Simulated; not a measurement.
NbPd₃. A set of calculations on one system.

Space group I4/mmm; the calculation finds a residual pressure of about 10 GPa at this fixed cell.

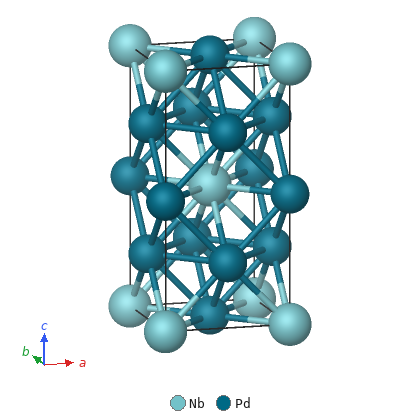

The conventional cell.

Input file:

```
crystal:
  lattice:
    - [3.87, 0.0, 0.0]
    - [0.0, 3.87, 0.0]
    - [-1.935, -1.935, 3.98]
  atoms:
    - { symbol: Nb, position: [0.0, 0.0, 0.0] }
    - { symbol: Pd, position: [0.25, 0.75, 0.5] }
    - { symbol: Pd, position: [0.75, 0.25, 0.5] }
    - { symbol: Pd, position: [0.5, 0.5, 0.0] }
basis:
  ecutwfc: 500
  fft_grid_basis: typed
kpoints:
  mp_grid: { grid: [10, 10, 10] }
hamiltonian:
  xc: pbe
  pseudopotentials: { kind: paw }
scf:
  occupations: { method: gaussian, width: 0.05 }
output:
  forces: true
  stress: true
  eigenvalues: true
  bader: true
  write_density: true
  volumetric_format: npy
  elf: true
```

Launched as:

```sh
dft run input.yaml --threads 1 --pin off --max-ram 2560MiB --backend cpu --events-out ev --progress --plain --runs-dir out
```

The picture shows the conventional cell (a = 3.87 Å, b = 3.87 Å, c = 7.96 Å, α = 90.00°, β = 90.00°, γ = 90.00°).

These are results of an electronic-structure code, DFT PBE, scalar-relativistic, plane waves, PAW, not measurements.

Core electrons are frozen (PAW), so the maps are meaningful between the atoms, not at the nuclei.

Part 1: Bonding charge

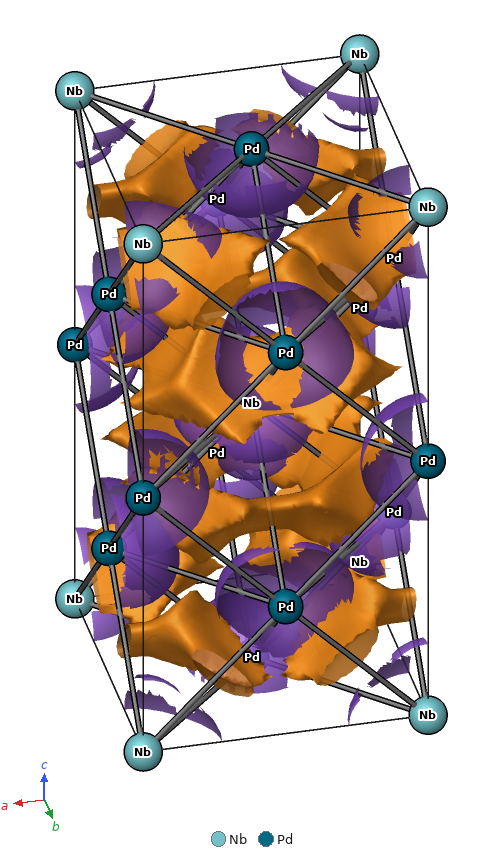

Density of the crystal less the sum of free-atom densities: orange surfaces at +0.06 and purple ones at −0.06 e/Å³, in the conventional cell seen at an oblique angle (the regions close to the nuclei are left out). Cores are masked to 1.0 Å (Nb) and 0.9 Å (Pd).

Where does charge go when the atoms form this crystal?

Answer. Nb–Pd (2.74 Å): Δρ is +0.05 e/Å³ at the midpoint.
- Pd–Pd (2.74 Å): Δρ is +0.06 e/Å³ at the midpoint.
- Over the whole cell, outside the masked cores, the largest gain, 0.08 e/Å³, lies 1.3 Å from a palladium nucleus and 1.5 Å from a niobium one, and the largest loss lies at the edge of the masked cores of Nb and Pd.
- The rearranged charge, half the integral of |Δρ|, is about 0.45 e an atom.
- Bader charges: Nb +1.41 and Pd −0.47 e. Among metals such charges hang on how the charge between the atoms is shared out.

Part 2: One group of states

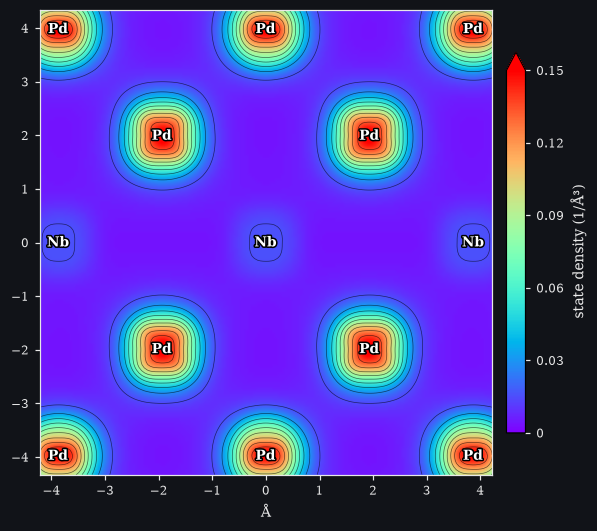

Density of the Kohn–Sham states from −5.2 to −2.6 eV about the Fermi level (the middle third of the occupied valence band), scaled to one electron a cell: a map on the (010) plane of the conventional cell.

What is the character of these states?

Answer. Löwdin projections on the PAW files' atomic orbitals give Pd 4d (90 %) and Nb 4d (10 %).
In space (atomic cells sized by Bader volumes) the density divides as Pd about 90 % and Nb about 10 %.

Part 3: Moving an atom

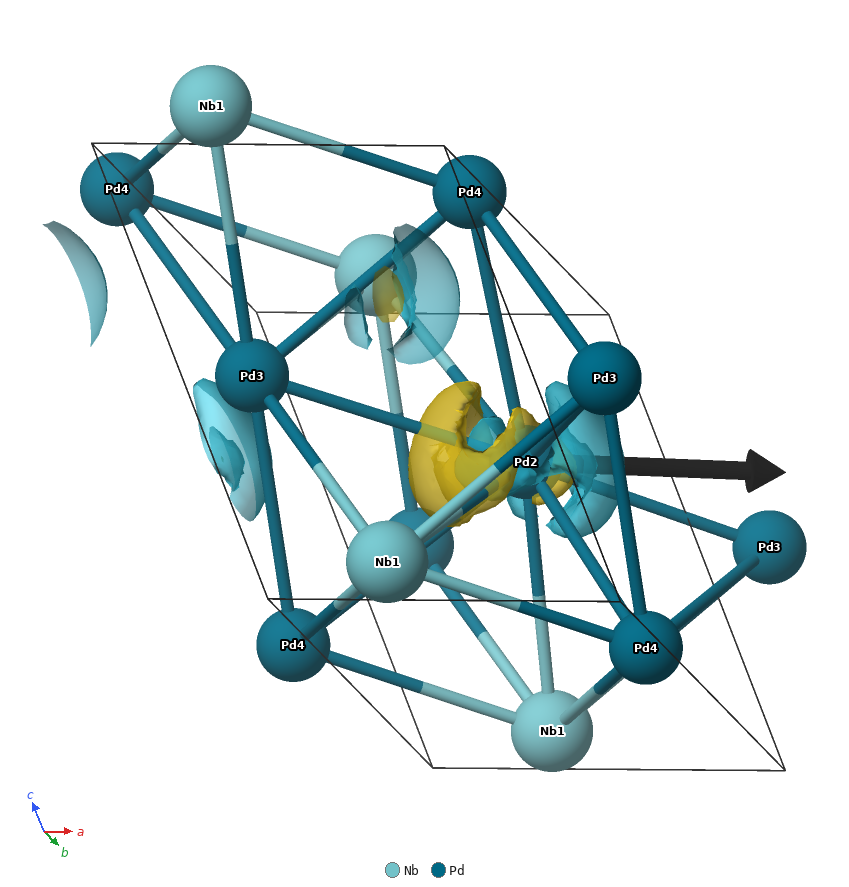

Pd2 was moved by 0.15 Å roughly along [1 1 0] in the axes of the cell drawn (arrow, not to scale). Change of the density less the rigid motion of the neutral atom's own density: yellow surfaces at +0.04 and cyan ones at −0.04 e/Å³, in the cell of the calculation (origin moved) seen at an oblique angle.

How do the electrons respond beyond following the atom?

Answer. About 0.18 e is rearranged in the cell. Outside the cores the largest gain lies at the edge of the masked core of Pd, and the largest loss lies there too, on other sides.

How much does the computed force on the atom change?

Answer. The force on it changes by 1.85 eV/Å along the move, against it: a stiffness of about 12 eV/Å² for this sublattice shift.

Part 4: Change of volume

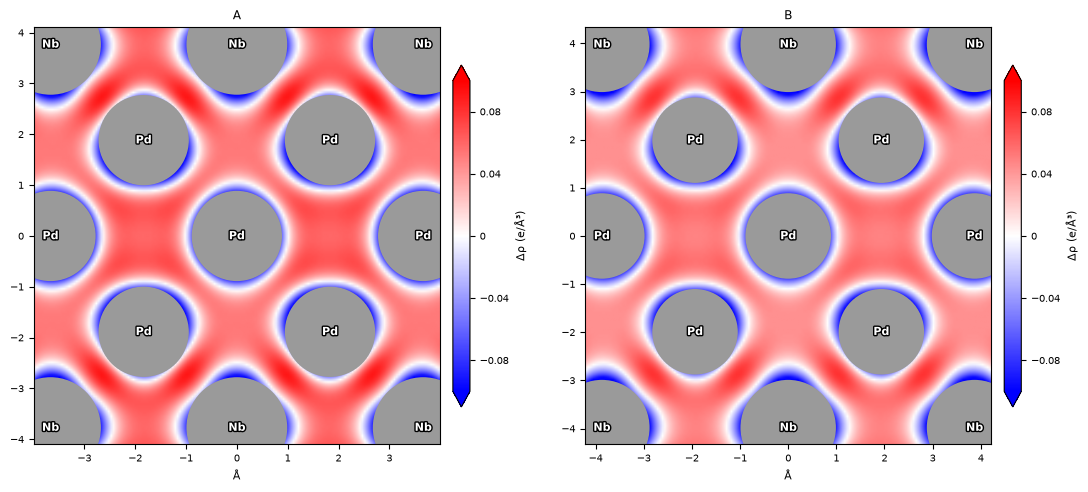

NbPd₃: deformation density on the (100) plane of the conventional cell at two volumes, with the same fractional coordinates and one colour scale. Grey discs cover the cores.

Which panel is the larger cell, by how much, and what changes?

Answer. B is the larger cell: A has 85 % of the volume of B.
- From B to A, Nb–Pd goes from 2.74 to 2.59 Å, and Δρ at its midpoint from +0.049 to +0.051 e/Å³.
- From B to A, Pd–Pd goes from 2.74 to 2.59 Å, and Δρ at its midpoint from +0.058 to +0.063 e/Å³.
- The pressure is 10 GPa in B and 69 GPa in A.
- The rearranged charge is 0.45 e an atom in B and 0.43 e in A.

Part 5: Another level of theory

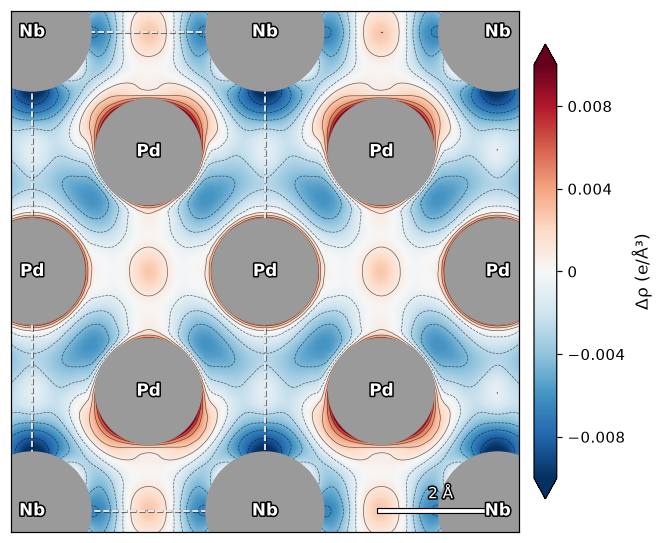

NbPd₃: difference of two self-consistent densities at the same geometry, ρ(r2SCAN) − ρ(PBE), on the (010) plane of the conventional cell. Grey discs cover the cores, where the PAW densities can't be compared. Cores are masked to 1.0 Å (Nb) and 0.9 Å (Pd).

Both runs: unnamed code, scalar-relativistic, plane waves and PAW, same cutoff, k-points and PAW files (made with PBE).

What differs between the two levels of theory?

Answer. Against PBE, and outside the masked cores, the largest gain lies at the edge of the masked core of Pd, and the largest loss lies at the edge of the masked core of Nb.
- Bader charges are Nb +1.41 and Pd −0.47 e with PBE and Nb +1.50 and Pd −0.50 e with r2SCAN. Among metals such charges hang on how the charge between the atoms is shared out.
- At this volume the pressure is 10 GPa with PBE and 6 GPa with r2SCAN.

Part 6: Putting it together

The two pressures give a mean stiffness −ΔP/Δln V of about 363 GPa over this range, with the atoms held at their fractional positions.

Run times: 5 timed runs behind this (inputs of 4 atoms) took 34 s to 4.3 min of wall time each (median 81 s), on one thread of Arm Neoverse N1. The hosts were shared, so the times are rough. The program was a development build.
